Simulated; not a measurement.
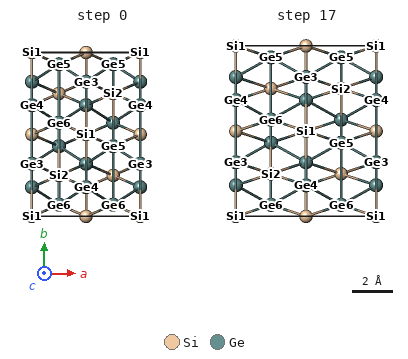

The structure of crystalline SiGe₂ (a generated structure, set up in Fddd) before (left) and after (right) a relaxation, at one scale.

The picture is a ball-and-stick view of the conventional cell (4 times the calculation's cell), seen along the c axis. Lengths and directions refer to the drawn axes.

Case: Ti → Si on all its sites, cell and atoms relaxed.

Theory: DFT r2SCAN, scalar-relativistic, plane waves, PAW. (plane-wave cutoff 500 eV; k-point mesh 10 × 10 × 10; occupations gaussian; smearing width 0.1 eV; no spin polarisation; cell and atoms relaxed; force threshold 0.01 eV/Å; at most 60 steps)

**Describe what moved and what it gained.**

The largest moves relative to the cell, 0.035 Å, are those of Ge3, Ge4, Ge5 and Ge6. Ge5 goes along +b. Si stays in place. The drawn cell changes as follows: a 5.424 → 7.021 Å (+29.4 %), b 8.207 → 8.538 Å (+4.0 %), c 9.584 → 7.021 Å (−26.7 %); the volume changes by −1.4 %. Some distances before and after: Si1–Ge5 2.815 → 2.548 Å, Ge3–Ge5 2.889 → 2.669 Å, Ge3–Ge4 2.928 → 3.115 Å, Si1–Ge3 2.640 → 2.711 Å. Among the angles between lasting bonds that change: Ge5–Si1–Ge6 63.3° → 92.9°, Ge5–Si1–Ge6 122.4° → 92.9°, Si1–Ge6–Ge4 65.4° → 94.8°. The space group (tolerance 0.01 Å) goes from Fddd (No. 70) to I4_1/amd (No. 141). The energy falls by 275 meV per atom in 14 accepted moves (17 points after the start). Largest force component: 0.063 eV/Å at the start, 0.0014 eV/Å at the end. The pressure goes from 0.04 to −0.01 GPa. The line search rejected the trial step at point 9 of the run, counted from 0. The SCF was repeated twice at an unchanged geometry on a basis and grid sized afresh for the cell, which shifted the energy by 5.0 meV per atom at most. The run took 8 min on 1 thread of AMD EPYC 9R45 96-Core Processor (Zen 5), on a shared host, peak memory 1.3 GiB.
